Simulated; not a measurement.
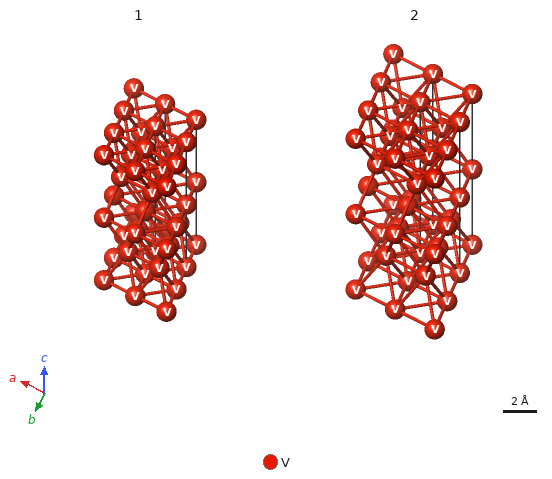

Two geometries of a crystal of V (a generated structure, set up in P6_3/mmc) (coarse preliminary run), drawn at one scale. One is the start of a relaxation, the other its converged end. Style: ball-and-stick. Shown: the cell of the calculation, repeated 2 × 3 × 1 with one cell outlined, from a free direction.

These are results of DFT PBE+D3(BJ), scalar-relativistic, plane waves, PAW, not measurements. Settings: plane-wave cutoff 420 eV; k-point mesh 6 × 6 × 2; occupations gaussian; smearing width 0.1 eV; collinear spin; cell and atoms relaxed; force threshold 0.05 eV/Å; at most 60 steps.

### Which of the two is the end point?

Structure 1 is the relaxed one. Case: Al → V on all its sites, cell and atoms relaxed. After 7 accepted moves (8 points after the start) the energy has fallen by 7.988 eV per cell of the calculation. All forces vanish by symmetry, so only the cell relaxes. Pressure: −22.39 GPa at the start and 0.00 GPa at the end. The SCF was repeated once at an unchanged geometry on a basis and grid sized afresh for the cell, which shifted the energy by 9.6 meV per cell of the calculation at most. No atom moves by more than 0.005 Å relative to the cell. The drawn cell changes as follows: a = b 3.298 → 2.609 Å (−20.9 %), c 10.830 → 8.971 Å (−17.2 %); the volume changes by −48.2 %. Among the contacts that change: V–V 3.298 → 2.609 Å, V–V 3.310 → 2.702 Å. The space group stays P6_3/mmc (No. 194). The program noted that the starting moments weren't kept.

The PBE+D3(BJ) cell relaxation behind this (4 atoms in its input) took 1.7 min of wall time on one thread of Arm Neoverse V2, with a peak memory of 0.45 GiB. The command was `dft run input.yaml --threads 1 --pin off --max-ram 2560MiB --backend cpu --events-out ev --progress --plain --runs-dir out`. The host was shared with other jobs. The program was a development build.
